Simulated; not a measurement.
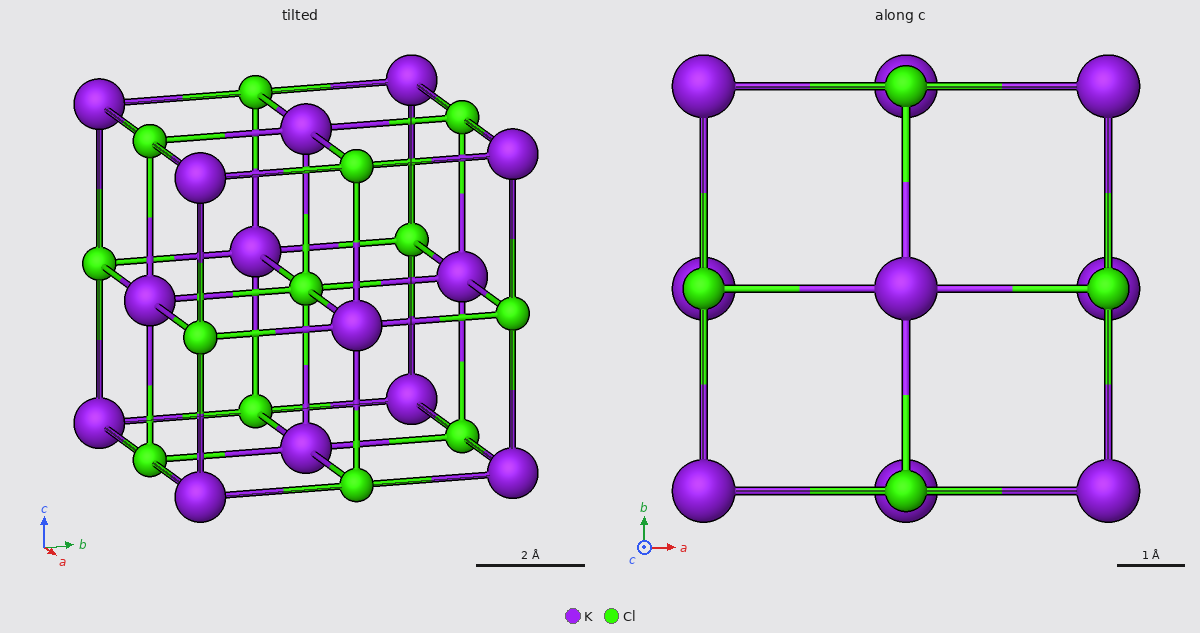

A ball-and-stick rendering, viewed slightly off an axis and along the c axis. The box is the conventional unit cell; atoms on or close to its faces, edges and corners are drawn wherever they repeat.

Bonds are drawn for Cl–K up to 3.86 Å (cut-off distances).

Q: What composition does the cell have?

A: KCl. The cell holds 4 K, 4 Cl, counting shared atoms by their share.

Q: What space-group symmetry does the structure have?

A: Fm-3m (No. 225), with K on 4a and Cl on 4b.

Q: What is the name of this structure type?

A: Rock salt (NaCl type).

Q: What extended units do the bonds make?

A: The bonds build a three-dimensional framework.

The cell started as a measured structure from the Crystallography Open Database. The cell was then strained or its atoms displaced on purpose. It was the input of a calculation with the program.

Cost: the PBE single point behind this (2 atoms in its input) needed 2 s (wall time) on one thread (processor not recorded). Command: `dft run input.yaml --threads 1 --pin off --max-ram 1331MiB --backend cpu --events-out ev --progress --plain --runs-dir out`. The program was a development build.
